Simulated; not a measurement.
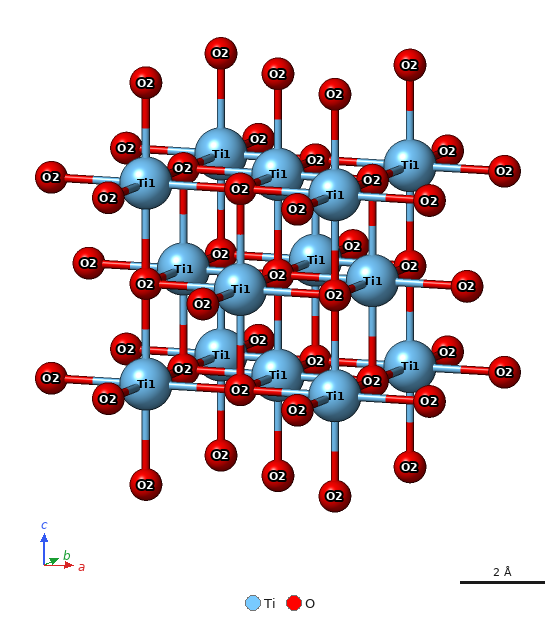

This is a symmetric starting cell of TiO (made from another compound by putting Ti in place of Zn). A ball-and-stick model of the conventional cell (4 times the calculation's cell), seen slightly off an axis. Lengths and directions refer to the drawn axes.

Method: DFT PBE, scalar-relativistic, plane waves, PAW. (plane-wave cutoff 420 eV; k-point mesh 14 × 14 × 14; occupations gaussian; smearing width 0.1 eV; collinear spin)

The variant: All lengths are scaled by +1.5 % (volume +4.7 %), the atoms keeping their fractional coordinates. No relaxation follows. The starting cell wasn't computed here and needn't be at equilibrium, so the pressure needn't be due to the change alone.

What is the effect?

The pressure is −31.2 GPa (not all of it need come from the change, since the unchanged cell can be under pressure at this level too). All forces vanish by symmetry. Among the bonded contacts that change: O–Ti 2.433 → 2.470 Å. The space group stays Fm-3m (No. 225).

Drawn alike, the variant:

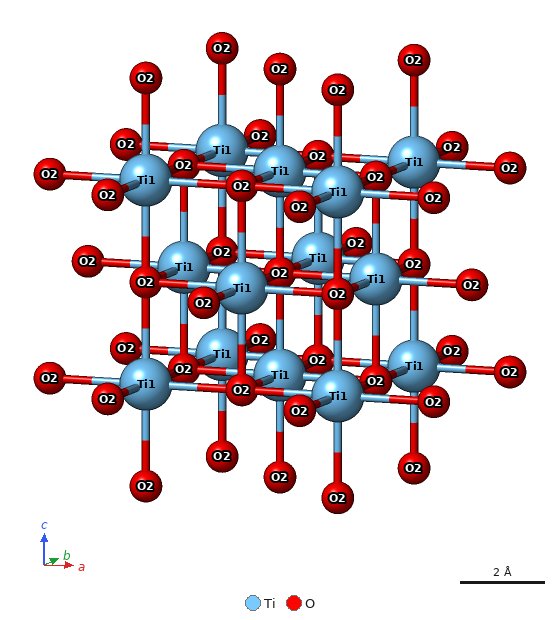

Run time: the PBE single point behind this (2 atoms in its input) needed 10 s of wall time on one thread (processor not recorded). The program was a development build.
